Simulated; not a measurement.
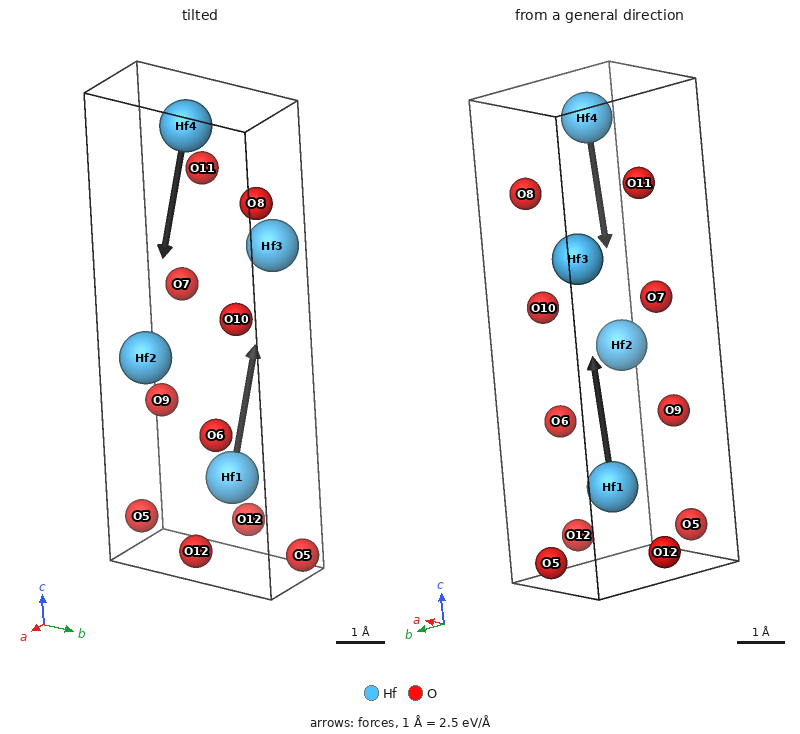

Spheres-only representation of a periodic structure, projected slightly off an axis and from a general direction. The simulation cell is drawn as a box. The arrows are the computed forces on the atoms.

System: HfO2. Results below were computed with DFT PBE, scalar-relativistic, plane waves, PAW; the settings were plane waves up to 420 eV, a 6×6×3 k-point grid, Gaussian smearing of 0.05 eV, no spin polarisation.

**Are the forces small enough to call this converged?**

No. The atoms still feel forces of up to about 6 eV/Å, far above a usual threshold of 0.01 to 0.03 eV/Å.

**On which atom is the force largest?**

Hf1 and Hf4, about 6 eV/Å.

The structure comes from a structure as deposited in the Crystallography Open Database. The cell was then strained or its atoms displaced on purpose. It was the input of a calculation with the program.

The PBE single point behind this (12 atoms in its input) took 12 s of wall time on 2 threads of Intel Xeon Platinum 8375C (Ice Lake), with a peak memory of 0.68 GiB. The host was shared with other jobs. The program was a development build.
